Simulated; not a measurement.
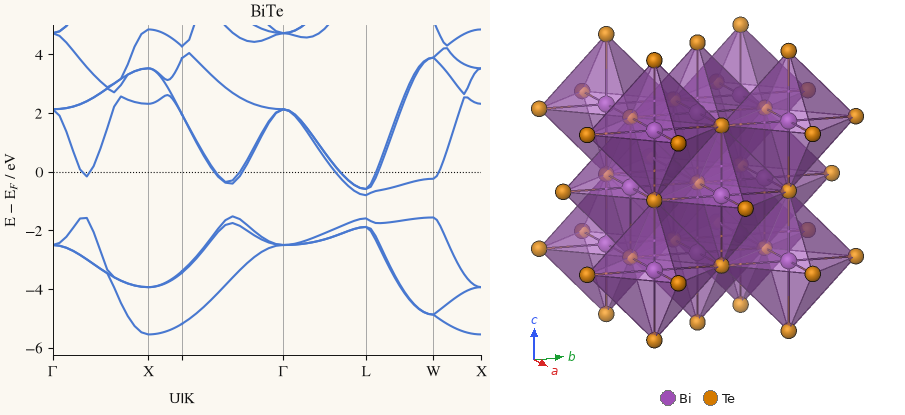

Band structure, beside the structure. Energies are counted from the Fermi level.

Calculation on BiTe, space group Fm-3m (No. 225), 2 atoms in the cell.

Computed with an electronic-structure code: DFT PBE, scalar-relativistic, plane waves, PAW, no spin polarisation, 16×16×16 k mesh.

> Is there a gap at the Fermi level?

A metal: 3 bands cross the Fermi level along this path.

> On which lines of the path do bands cross the Fermi level?

Bands cross the Fermi level on Γ–X, K–Γ, Γ–L, L–W and W–X, and not on X–U.

Spin-orbit coupling is left out, which matters for Bi.

Cost: the PBE single point behind this needed 26 s on one thread of Intel Xeon Platinum 8488C (Sapphire Rapids). Shared host; development build.
